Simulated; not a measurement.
A series of calculations on TaMo

Part 1: Relaxation

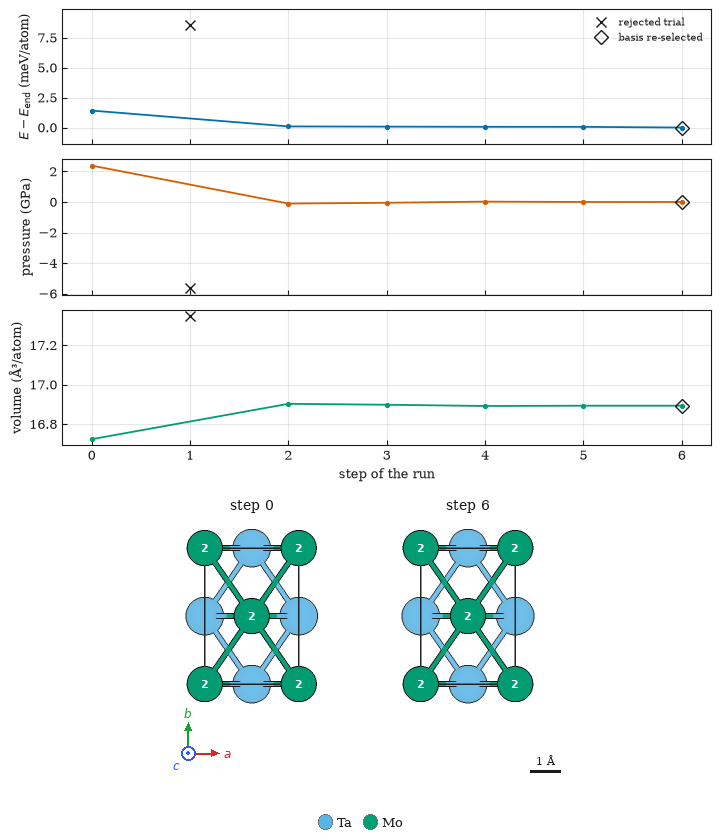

First and last geometry of a relaxation of crystalline TaMo (set up in Cmmm), with the history of the run. Style: ball-and-stick. Shown: the conventional cell (2 times the calculation's cell), along the c axis. Lengths and directions refer to the drawn axes.

Method: DFT PBE, scalar-relativistic, plane waves, PAW. (plane-wave cutoff 420 eV; k-point mesh 16 × 16 × 10; occupations gaussian; smearing width 0.1 eV; no spin polarisation; cell and atoms relaxed; force threshold 0.005 eV/Å; at most 80 steps)

What do the curves and the structures tell?

Answer. It converged. The atoms keep their places relative to the cell (all moves are under 0.005 Å). Cell: a 3.219 → 3.236 Å (+0.5 %), b unchanged at 4.659 Å, c 4.460 → 4.482 Å (+0.5 %). Volume +1.0 %. Near-neighbour distances that change, for instance: Ta–Ta 3.219 → 3.236 Å, Mo–Ta 2.750 → 2.764 Å, Mo–Ta 3.225 → 3.232 Å, Ta–Ta 2.831 → 2.836 Å. The space group stays Cmmm (No. 65). After 4 accepted moves (6 points after the start) the energy has fallen by 1.4 meV per atom. All forces vanish by symmetry, so only the cell relaxes. The pressure goes from 2.38 to 0.00 GPa. The line search rejected the trial step at point 1 of the run, counted from 0. The SCF was repeated once at an unchanged geometry on a basis and grid sized afresh for the cell, which shifted the energy by 0.1 meV per atom at most.

```json
{"step": "0", "E − E(0), meV/atom": "0.00", "pressure, GPa": "2.38", "volume, Å³/atom": "16.723", "note": ""}
{"step": "1", "E − E(0), meV/atom": "7.13", "pressure, GPa": "-5.66", "volume, Å³/atom": "17.347", "note": "rejected"}
{"step": "2", "E − E(0), meV/atom": "-1.32", "pressure, GPa": "-0.10", "volume, Å³/atom": "16.903", "note": ""}
{"step": "3", "E − E(0), meV/atom": "-1.34", "pressure, GPa": "-0.05", "volume, Å³/atom": "16.898", "note": ""}
{"step": "4", "E − E(0), meV/atom": "-1.36", "pressure, GPa": "0.03", "volume, Å³/atom": "16.892", "note": ""}
{"step": "5", "E − E(0), meV/atom": "-1.36", "pressure, GPa": "0.00", "volume, Å³/atom": "16.893", "note": ""}
{"step": "6", "E − E(0), meV/atom": "-1.42", "pressure, GPa": "0.00", "volume, Å³/atom": "16.893", "note": "same geometry, new basis"}
```

Part 2: Relaxation

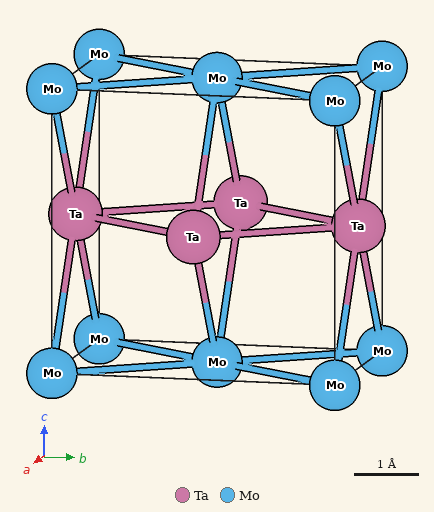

This is the input geometry for a relaxation of solid TaMo (set up in Cmmm). The picture is a ball-and-stick view of the cell of the calculation, seen slightly off an axis.

Case: biaxial strain in the a-b plane of -2.0 %; c and atoms relaxed.

Method: DFT PBE, scalar-relativistic, plane waves, PAW.

The input:
```yaml
crystal:
  lattice:
    - [3.1711957176, 0.0, 0.0]
    - [0.0, 4.566174878, 0.0]
    - [0.0, 0.0, 4.5355536564]
  atoms:
    - { symbol: Ta, position: [0.5, 0.0, 0.5] }
    - { symbol: Ta, position: [0.0, 0.5, 0.5] }
    - { symbol: Mo, position: [0.0, 0.0, 0.0] }
    - { symbol: Mo, position: [0.5, 0.5, 0.0] }
basis:
  ecutwfc: 420
kpoints:
  mp_grid: { grid: [14, 10, 10] }
hamiltonian:
  xc: pbe
scf:
  occupations: { method: gaussian, width: 0.1 }
output:
  forces: true
  stress: true
  eigenvalues: true
relax:
  adjacent_minimum: "off"
  f_tol: 0.008
  max_steps: 40
  cell: { stress_tol: 0.05, fix: [a, b, gamma] }
```

Predict the outcome.

Answer. The atoms keep their places relative to the cell (all moves are under 0.005 Å). The volume changes by +0.9 %, with a unchanged at 3.171 Å, b unchanged at 4.566 Å, c 4.536 → 4.576 Å (+0.9 %). Near-neighbour distances that change, for instance: Ta1–Mo3 2.767 → 2.784 Å, Ta1–Mo4 3.218 → 3.232 Å. The space group stays Cmmm (No. 65). Over 2 accepted moves (4 points after the start) the energy falls by 1.4 meV per atom. All forces vanish by symmetry, so only the cell relaxes. Pressure: 6.66 GPa at the start and 4.48 GPa at the end. The line search rejected the trial step at point 1 of the run, counted from 0. The SCF was repeated once at an unchanged geometry on a basis and grid sized afresh for the cell, which shifted the energy by 0.1 meV per atom at most. The run took of the order of 80 core-seconds on a shared host.

History of the run:

| step | E − E(0), meV/atom | pressure, GPa | volume, Å³/atom | note |
| --- | --- | --- | --- | --- |
| 0 | 0.00 | 6.66 | 16.419 |  |
| 1 | 0.70 | 1.97 | 16.747 | rejected |
| 2 | -1.31 | 4.36 | 16.574 |  |
| 3 | -1.31 | 4.48 | 16.566 |  |
| 4 | -1.37 | 4.48 | 16.566 | same geometry, new basis |

After the run, drawn alike:

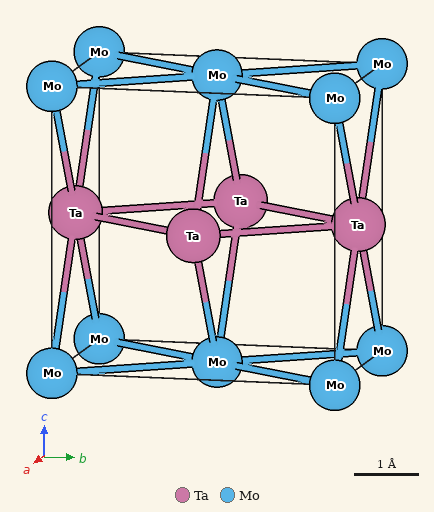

Part 3: A change

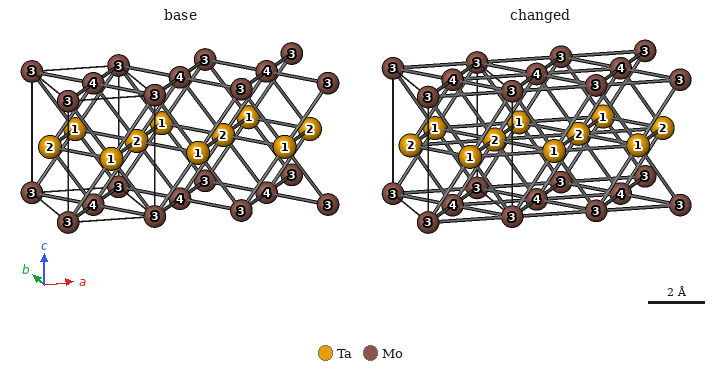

Left: a crystal of TaMo (set up in Cmmm). Right: the same structure after one change, at the same scale. Style: ball-and-stick. Shown: the cell of the calculation, repeated 3 × 1 × 1 with one cell outlined, slightly off an axis.

Theory: DFT PBE, scalar-relativistic, plane waves, PAW. (plane-wave cutoff 420 eV; k-point mesh 14 × 10 × 10; occupations gaussian; smearing width 0.1 eV; no spin polarisation)

### What was changed?

Biaxial strain in the a–b plane, −3.0 %, is applied. The c axis and the atoms are relaxed.

### How do the computed properties respond?

The volume changes by −2.8 %, with a 3.236 → 3.139 Å (−3.0 %), b 4.659 → 4.520 Å (−3.0 %), c 4.482 → 4.632 Å (+3.3 %). The atoms keep their places relative to the cell (all moves are under 0.005 Å). Some distances before and after: Mo–Mo 3.236 → 3.139 Å, Ta–Ta 3.236 → 3.139 Å, Ta–Ta 2.836 → 2.751 Å, Mo–Mo 2.836 → 2.751 Å. The space group stays Cmmm (No. 65). Energy change: +32.0 meV per atom. The pressure goes from 0.0 to 6.8 GPa. The principal stresses (compression positive) are 12.0 GPa along a, 8.4 GPa along b, none along the third axis.

Part 4: Series

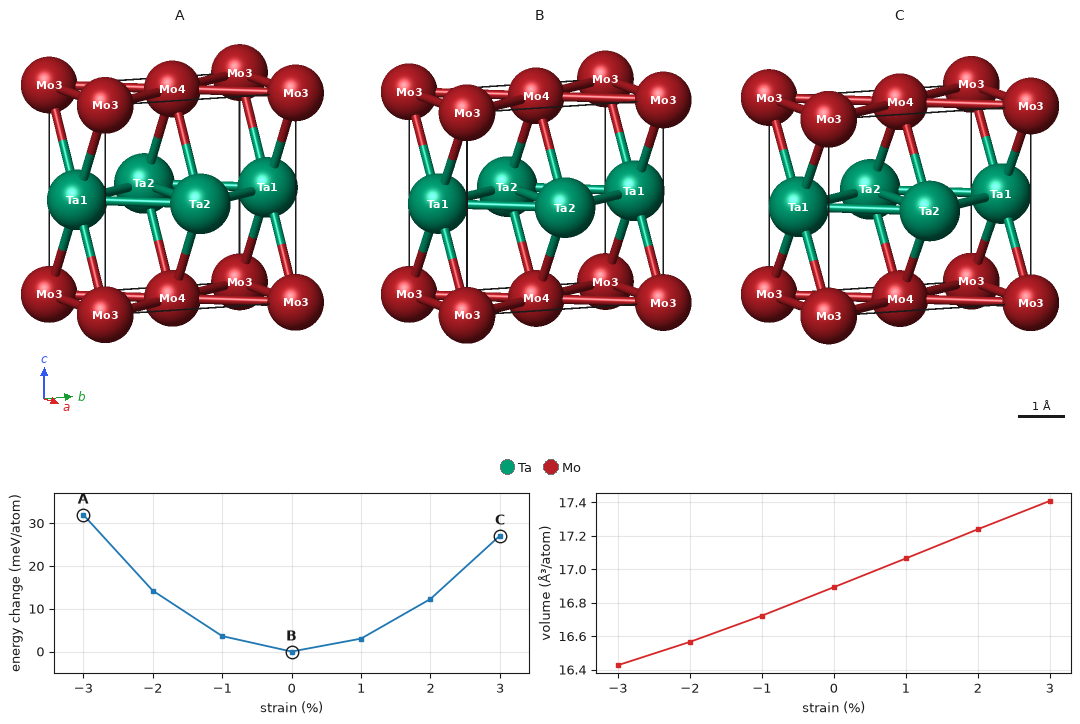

Members of a series of calculations on crystalline TaMo (set up in Cmmm), marked on the first curve. Style: ball-and-stick. Shown: the cell of the calculation, slightly off an axis.

All numbers below come from DFT PBE, scalar-relativistic, plane waves, PAW. Settings: plane-wave cutoff 420 eV; k-point mesh 14 × 10 × 10; occupations gaussian; smearing width 0.1 eV; no spin polarisation.

**Which kind of strain is it, and how does the structure respond?**

Biaxial strain in the a–b plane, c and atoms relaxed. A (strain −3.0 %): energy change 32.0 meV/atom, volume 16.43 Å³ per atom. B (strain 0.0 %): energy change 0.0 meV/atom, volume 16.89 Å³ per atom. C (strain 3.0 %): energy change 27.1 meV/atom, volume 17.41 Å³ per atom. The rest compares A with C. The volume changes by +6.0 %, with a 3.139 → 3.333 Å (+6.2 %), b 4.520 → 4.799 Å (+6.2 %), c 4.632 → 4.354 Å (−6.0 %). Among the bonded contacts that change: Ta–Ta 3.139 → 3.333 Å, Mo–Mo 3.139 → 3.333 Å, Mo–Mo 2.751 → 2.921 Å.
